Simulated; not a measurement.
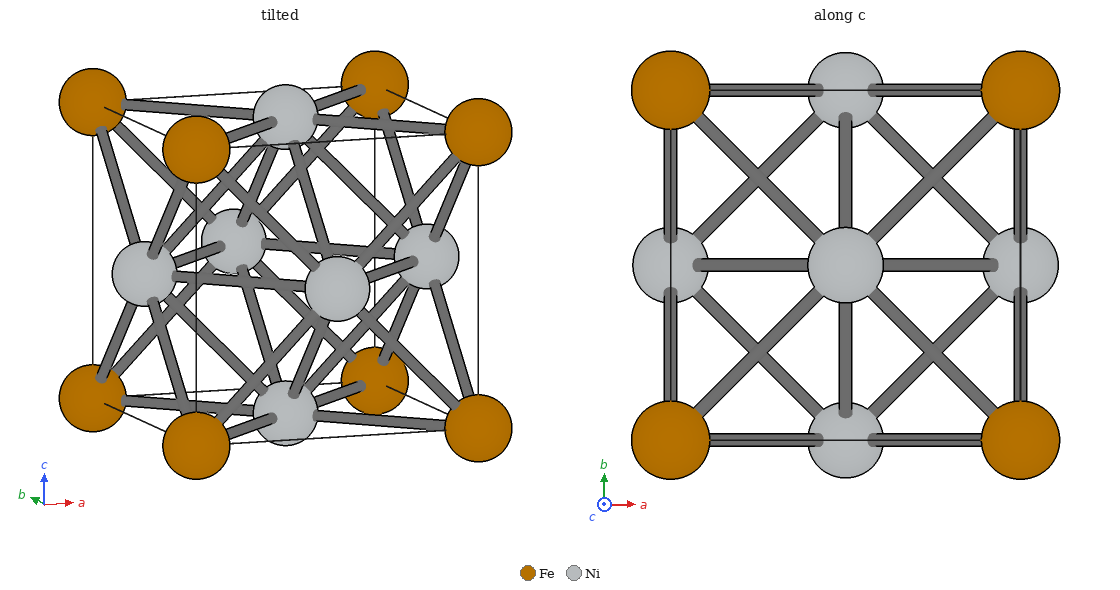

An orthographic ball-and-stick view of the structure, slightly off an axis and along the c axis. The wireframe shows the conventional unit cell.

The box has a = 3.26 Å, b = 3.26 Å, c = 3.26 Å, α = 90.00°, β = 90.00°, γ = 90.00°.

**What is the chemical formula?**

FeNi₃. The cell holds 1 Fe, 3 Ni, counting shared atoms by their share.

**Determine the space group.**

Pm-3m (No. 221), with Fe on 1a and Ni on 3c.

**Is the bonded network molecular, chain-like, layered or three-dimensional?**

The bonds build a three-dimensional framework.

The structure was taken from a structure listed in the Materials Project. It was relaxed with DFT PBE, scalar-relativistic, plane waves, PAW under a constraint or pressure on the cell, so some stress remains.

At this level of theory the cell isn't at rest (compressed, at 90 GPa), so its distances can differ from those at equilibrium, the more so the softer the solid.

Run time: the run behind this (4 atoms in its input) needed 2.2 min of wall time on one thread of Intel Xeon Platinum 8375C (Ice Lake), with a peak memory of 0.64 GiB. The host was shared with other jobs. The program was a development build.
